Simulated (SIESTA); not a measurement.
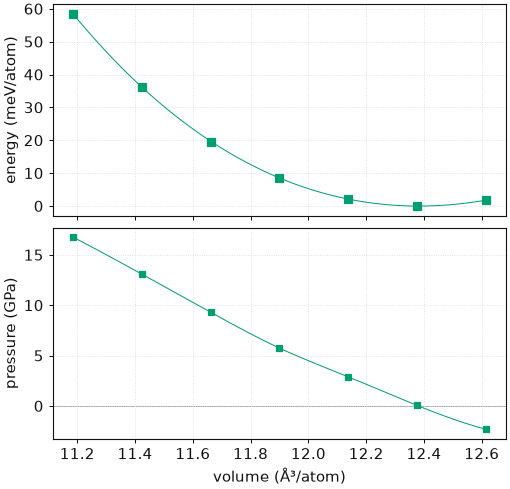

The figure shows the energy and pressure against volume for ZnO, space group P6_3mc (No. 186).

Cell as given: a = 3.249 Å, b = 3.249 Å, c = 5.206 Å, α = 90.00°, β = 90.00°, γ = 120.00°; 4 atoms.

Method: DFT in numerical atomic orbitals with pseudopotentials, no spin polarisation; energies at scaled volumes of the given cell, shape and fractions fixed, counted from the fit's minimum, third-order Birch-Murnaghan fit (SIESTA 5.4.2). Level: PBE.

- k mesh: 9×9×5
- occupations: Fermi–Dirac
- smearing width: 0.05 eV
- potentials: PseudoDojo 0.4 standard, converted to PSML, two zetas on semicore shells
- program settings: basis DZP, mesh cutoff 800 Ry

> What equilibrium volume and bulk modulus follow from the curve?

A third-order Birch–Murnaghan fit gives V0 = 12.38 Å³/atom, B0 = 136 GPa and B′ = 4.2.

> How does the pressure vary with volume?

It falls from 16.76 GPa at volume 11.19 Å³/atom to −2.31 GPa at 12.61 Å³/atom, and changes sign near 12.38 Å³/atom.

Note: mulliken charges mean little with such far-reaching orbitals; short basis over semicore shells; valence orbitals made in semicore potential; the atomic fractions, and in a volume scan the shape, are frozen while scaling, which makes layered, chain and framework solids too stiff.

The PBE equation of state behind this (4 atoms in its input) needed 4.5 min of wall time on one thread of Arm Neoverse V1. The host was shared with other jobs.
